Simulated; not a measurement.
WC: band-structure calculation

WC (P-6m2, 2 atoms in the cell), computed with DFT, LDA, PAW with the program's default frozen-core files, scalar-relativistic, no spin polarisation.

The structure derives from an entry of the Crystallography Open Database. It belongs to a series of runs on one base structure; here: functional lda, PAW files. Figures and captions count atoms from 1; the log counts them from 0 in places.

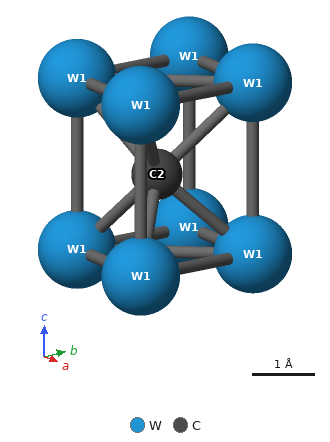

*The structure as given in the input (ball-and-stick view of the cell of the calculation, seen slightly off an axis; atoms are numbered from 1 in the order of the input). An atom can appear more than once, as a periodic image.*

Near neighbours in the periodic cell (some may lie outside the picture): W has 6 C at 2.19 Å and 8 W at 2.83 to 2.90 Å; C has 6 W at 2.19 Å.

### Input
```yaml
crystal:
  lattice:
    - [2.900501436, 0.0, 0.0]
    - [-1.450250718, 2.5119079273, 0.0]
    - [0.0, 0.0, 2.829]
  atoms:
    - { symbol: W, position: [0.0, 0.0, 0.0] }
    - { symbol: C, position: [0.6666666667, 0.3333333333, 0.5] }
kpoints:
  mp_grid: { grid: [13, 13, 12] }
  band_path:
    path:
      - [0.0, 0.0, 0.0]
      - [0.5, 0.0, 0.0]
      - [0.3333333333, 0.3333333333, 0.0]
      - [0.0, 0.0, 0.0]
      - [0.0, 0.0, 0.5]
      - [0.5, 0.0, 0.5]
      - [0.3333333333, 0.3333333333, 0.5]
      - [0.0, 0.0, 0.5]
      - [0.5, 0.0, 0.5]
    npoints: 5
scf:
  occupations: { method: fermi_dirac, width: 0.05 }
hamiltonian:
  xc: lda
  pseudopotentials: { kind: paw }
output:
  forces: true
  stress: true
  eigenvalues: true
  efg: { contact_densities: true }
  write_density: true
  write_potential: true
  elf: true
  volumetric_format: npy
```

Run on 1 thread of Arm Neoverse V2, 24 GiB of memory available, shared host.

Run as:
```bash
dft run input.yaml --threads 1 --pin off --max-ram 2048MiB --backend cpu --events-out ev --progress --plain --runs-dir out
```

### The program's output
```
W: output.efg is read without spin–orbit coupling, which moves field gradients at and beside such atoms by some per cent and up to a factor of two; PAW files take it under magnetization.noncollinear and magnetization.spin_orbit
Engine: dft, aarch64-unknown-linux-gnu
Pseudopotentials: kind: paw
Pseudopotential: W, paw, valence charge 14, recommended cutoff 420 eV (normal), W.paw
Pseudopotential: C, paw, valence charge 4, recommended cutoff 420 eV (normal), C.paw
Functional definition: SPW92
  exchange = slater_x
  correlation = pw_c
Crystal: 2 atoms, lattice volume = 20.612 Å³
Basis set: ecut = 420 eV, 405 PW (Γ)
Bands: 13, of which v1, the nominal top of the filled ones, is band 9 counted from 1 (8 counted from 0)
Symmetry: 12 space group operations
Space group: P-6m2 (ITA 187), of the structure as read, at distance tolerance 2.7e-5 Å
k-points: 147 of 2028 (time reversal used)
Non-local potential: W, projectors of the file, l = 0: 3, l = 1: 2, l = 2: 2, l = 3: 1
Non-local potential: C, projectors of the file, l = 0: 2, l = 1: 2, l = 2: 1
PAW form: soft (Blöchl's): semilocal exchange-correlation on the pseudo side does not see the compensation charge
PAW frozen core: W, regenerated for the run's functional, and the local potential with it (the file was generated under x = pbe(κ = 0.804, μ = 0.2195149727645171), c = pbe(β = 0.06672455060314922))
PAW frozen core: C, regenerated for the run's functional, and the local potential with it (the file was generated under x = pbe(κ = 0.804, μ = 0.2195149727645171), c = pbe(β = 0.06672455060314922))
PAW one-centre angular grid: W, 590 points (default); XC on 64 Gauss nodes
PAW one-centre angular grid: C, 110 points (default); XC on 64 Gauss nodes
Initial density: superposition of atomic densities (neutral atoms: chi_scale 0, normalization atom), corrected by the library's trained network
Initial wavefunctions: pseudopotential atomic-orbital guess
Functional: x = slater, c = lda
SCF iter   1: F=—  HF=-10373.338425 eV  |F-HF|=—  |Δ(HF+E_count)|=         —  Δρ=1.16e-2  dr2=2.44e-2  ethr=1.77e-3  ⟨swp⟩=5.8  Hψ=9602  notcnv=0
preconditioner: auto → none  [metal: Δε(μ)=0.077 eV  Ē_g=10.057 eV  σ=0.050 eV  W_gap=0.36  n_scr=8 (ndim 8)  ℏωp=25.9 eV  f_vac=0.000  D(μ)=0.31/eV (n_scr^D=0)  sad-step TF]
SCF iter   2: F=—  HF=-10373.336694 eV  |F-HF|=—  |Δ(HF+E_count)|=   1.73e-3  Δρ=7.71e-3  dr2=1.29e-2  ethr=1.36e-4  ⟨swp⟩=1.0  Hψ=3088  notcnv=0
SCF iter   3: F=—  HF=-10373.334048 eV  |F-HF|=—  |Δ(HF+E_count)|=   2.65e-3  Δρ=1.03e-3  dr2=9.16e-5  ethr=7.16e-5  ⟨swp⟩=2.5  Hψ=3151  notcnv=0
SCF iter   4: F=—  HF=-10373.334016 eV  |F-HF|=—  |Δ(HF+E_count)|=   3.15e-5  Δρ=2.27e-4  dr2=5.32e-6  ethr=5.09e-7  ⟨swp⟩=2.1  Hψ=3006  notcnv=0
SCF iter   5: F=—  HF=-10373.334015 eV  |F-HF|=—  |Δ(HF+E_count)|=   9.92e-7  Δρ=6.71e-5  dr2=6.77e-7  ethr=2.96e-8  ⟨swp⟩=2.8  Hψ=2738  notcnv=0
SCF iter   6: F=-10373.334015 eV  HF=-10373.334015 eV  |F-HF|=3.23e-8  |Δ(HF+E_count)|=   1.73e-7  Δρ=1.49e-5  dr2=4.50e-8  ethr=5.56e-10  ⟨swp⟩=9.6  Hψ=12817  notcnv=0
SCF 1 converged in 6 iterations: F = -10373.334015 eV  dr2 = 4.50e-8
  greatest PAW one-centre occupation: 1.000 electrons in one spin orbital (limit 2), on the W atom at site 0 (counted from 0), in its partial waves of l = 0
NSCF: frozen V_eff on 41 k-points
SCF converged after 6 iterations
Free energy (F): -10373.334015 eV
Harris-Foulkes:  -10373.334015 eV  (|F-HF|=3.23e-8)
Internal energy: -10373.331442 eV  (E = F + TS)
E sigma→0 (E₀):  -10373.332729 eV
Entropy (-TS):   -0.002572 eV (-1.286 meV/atom)
Fermi energy:    20.420098 eV
--- Per-component energies (eV) ---
  E_band       = -61.022351
  E_kinetic    = 542.830742
  E_local      = -667.758370  (includes V_loc(G=0)·N_el)
  E_nonlocal   = 32.319389
  E_hartree    = 234.607689
  E_xc         = -314.536094
  E_vxc        = -300.525302  (∫ρ·V_xc dr)
  E_paw        = -8400.814163  (= ΣΔE_a)
  E_vpaw       = -137.098637  (= ΣTr[D̂ρ^β])
  E_aug_tail   = -0.000065  (compensation charges beyond the density's cutoff)
  E_ewald      = -1800.326557
  E_core_change = 0.345985  (= ΣΔE_core)
  E_smearing   = -0.002572  (= −TS)
  E_closure    = 0.000000  (closes the sum)
  Σ components = -10373.334015   (vs F -10373.334015, Δ=0.00e0)
--- Forces (eV/Å), atoms counted from 1 ---
  atom   1  W     -0.00000000     0.00000000     0.00000000
  atom   2  C      0.00000000     0.00000000     0.00000000
  max |Σ_I F_I| component: 3.89e-16 eV/Å
--- Stress (GPa, compression-positive) ---
       -6.668934      -0.000000       0.000000
        0.000000      -6.668934       0.000000
        0.000000       0.000000      -8.443793
  P = ⅓ Tr σ = -7.2606 GPa (-72.606 kbar)
--- PAW observables at the nuclei: V_zz in 10²¹ V/m², potentials from the cell's mean, atoms counted from 1 ---
  atom   1  W  V_zz =   -14.762613   η = 0.0000   by run symmetry: allowed
            electrostatic potential = -14818.682320 V   contact ρ = 8788682.598122 e/Å³
  atom   2  C  V_zz =    +0.083669   η = 0.0000   by run symmetry: allowed
            electrostatic potential = -432.050638 V   contact ρ = 851.683716 e/Å³
--- Band table (eV; the first three rows and the last of 147) ---
  k-point 0: bands = ["-53.4779", "-17.4848", "-17.3788", "-17.3788", "6.0572", "16.0569", "17.0366", "17.0366", "20.5243", "23.6233", "23.6233", "26.0379", "26.0379"]
  k-point 1: bands = ["-53.4751", "-17.5390", "-17.3741", "-17.3741", "6.2297", "15.9800", "17.1143", "17.1143", "20.5013", "23.0476", "23.0476", "26.3704", "26.3704"]
  k-point 2: bands = ["-53.4672", "-17.6848", "-17.3614", "-17.3614", "6.7259", "15.6142", "17.3367", "17.3367", "20.6740", "21.9962", "21.9962", "26.6362", "26.6362"]
  k-point 146: bands = ["-53.3687", "-18.0551", "-17.9217", "-17.7925", "9.5764", "13.2323", "14.9752", "18.8091", "19.7084", "24.9216", "26.8693", "27.7618", "29.6816"]
```

### File rho_z.tsv
```
# z_ang	rho[e/angstrom^3]
# format = dft-planar-average/11
# lattice	2.900501436	0.000000000	0.000000000
# lattice	-1.450250718	2.511907927	0.000000000
# lattice	0.000000000	0.000000000	2.829000000
# sites	2
# site	74	-0.000000000	0.000000000	0.000000000
# site	6	1.450250718	0.837302642	1.414500000
0.000000	1.458623e0
0.141450	1.427964e0
0.282900	1.316068e0
0.424350	1.111572e0
0.565800	8.688723e-1
0.707250	6.748718e-1
0.848700	5.763492e-1
0.990150	5.589524e-1
1.131600	5.764972e-1
1.273050	5.931326e-1
1.414500	5.987893e-1
1.555950	5.931326e-1
1.697400	5.764972e-1
1.838850	5.589524e-1
1.980300	5.763492e-1
2.121750	6.748718e-1
2.263200	8.688723e-1
2.404650	1.111572e0
2.546100	1.316068e0
2.687550	1.427964e0
```

### File v_z.tsv
```
# z_ang	v_es[eV]	v_tot[eV]
# format = dft-planar-average/11
# xc	lda
# density_cutoff_ev	1680
# datasets	W=:simpson_from_first_knot:soft:shift=-1894177	C=:simpson_from_first_knot:soft:shift=-535554
# lattice	2.900501436	0.000000000	0.000000000
# lattice	-1.450250718	2.511907927	0.000000000
# lattice	0.000000000	0.000000000	2.829000000
# sites	2
# site	74	-0.000000000	0.000000000	0.000000000
# site	6	1.450250718	0.837302642	1.414500000
0.000000	-9.093486e-1	-1.745828e1
0.141450	-2.453581e-1	-1.662245e1
0.282900	1.656149e0	-1.421097e1
0.424350	4.550820e0	-1.053829e1
0.565800	7.982101e0	-6.241153e0
0.707250	1.129086e1	-2.200726e0
0.848700	1.342496e1	3.964508e-1
0.990150	1.368863e1	8.600393e-1
1.131600	1.266953e1	-1.371336e-1
1.273050	1.146161e1	-1.394749e0
1.414500	1.093531e1	-1.950135e0
1.555950	1.146161e1	-1.394749e0
1.697400	1.266953e1	-1.371336e-1
1.838850	1.368863e1	8.600393e-1
1.980300	1.342496e1	3.964508e-1
2.121750	1.129086e1	-2.200726e0
2.263200	7.982101e0	-6.241153e0
2.404650	4.550820e0	-1.053829e1
2.546100	1.656149e0	-1.421097e1
2.687550	-2.453581e-1	-1.662245e1
```

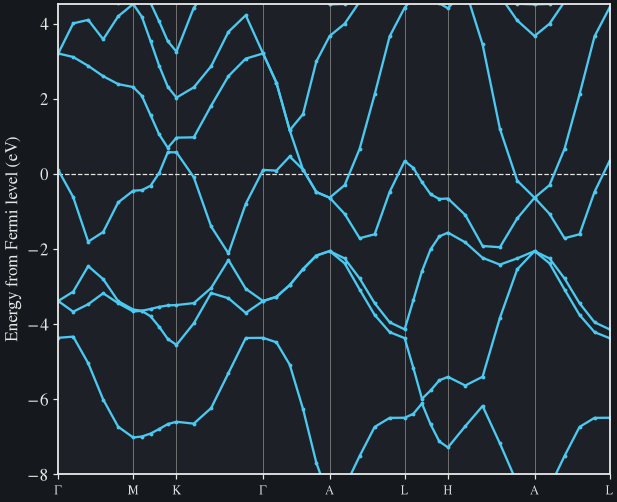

*Band structure along Γ–M–K–Γ–A–L–H–A–L, with energies from the Fermi level.*

Bands cross the Fermi level: a metal at this level of theory.

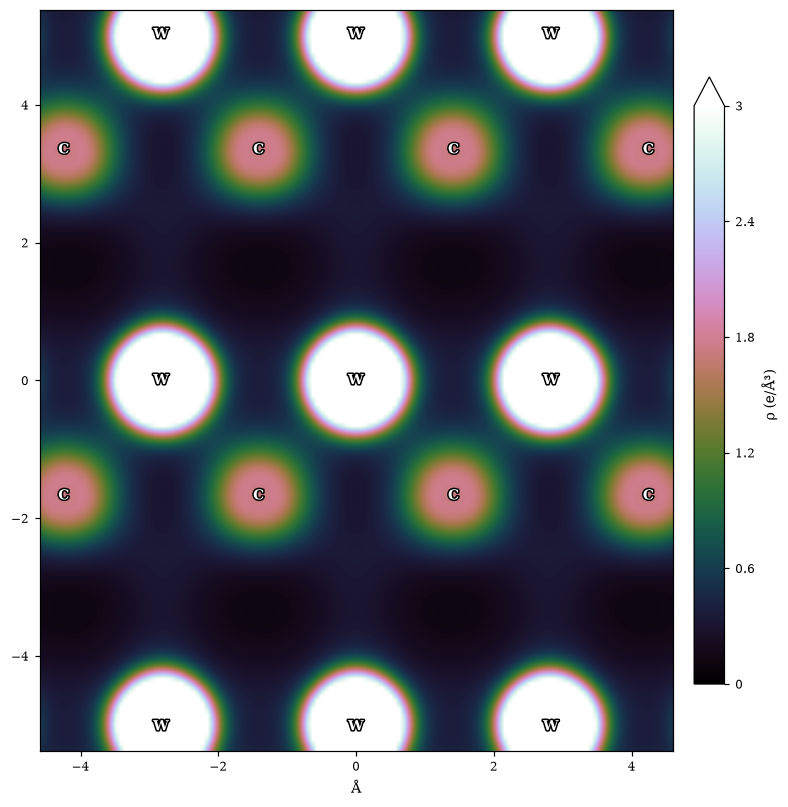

*Valence charge density (pseudo) on the (110) plane of the conventional cell.*

The section cuts through W and C sites. W–C (2.19 Å): the density is about 0.68 e/Å³ at the midpoint. W–W (2.83 Å): the density is about 0.37 e/Å³ at the midpoint. Away from the nuclei the density in this plane falls to 0.11 e/Å³ at its lowest. In a PAW calculation such maps are meaningful between the atoms, not at the nuclei.

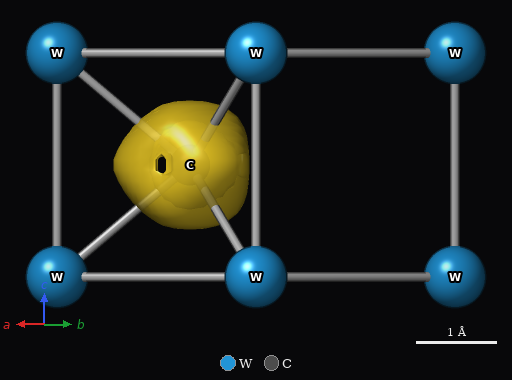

*Isosurface of the ELF at 0.7 (yellow), seen along [110]. Only the valence region is drawn (cores and ρ < 0.01 e/Å³ removed). Sticks mark near contacts. The outline is the cell set on symmetry axes.*

Values along some short contacts: W–C (2.19 Å): the ELF is about 0.30 at the midpoint. W–W (2.83 Å): the ELF is about 0.30 at the midpoint; no localised pair between them.

### Results in brief

- outcome: converged
- space group (tolerance 0.01 Å): P-6m2 (187)
- electrons treated: 18
- free energy: −10373.3340 eV
- Fermi energy: 20.420 eV
- pressure: −7.26 GPa
- field gradient V_zz (10²¹ V/m²): W −14.76, C 0.0837
- electronic character: metal
- largest force (length of the vector): under 0.001 eV/Å
- wall time: 6.4 s
- peak memory: 0.39 GiB

### Notes

The program warns: the field gradients leave out spin–orbit coupling. Spin–orbit coupling is left out, which matters for W. The cell is under a tension of 7.3 GPa at this level, so it is not at its volume of zero pressure.
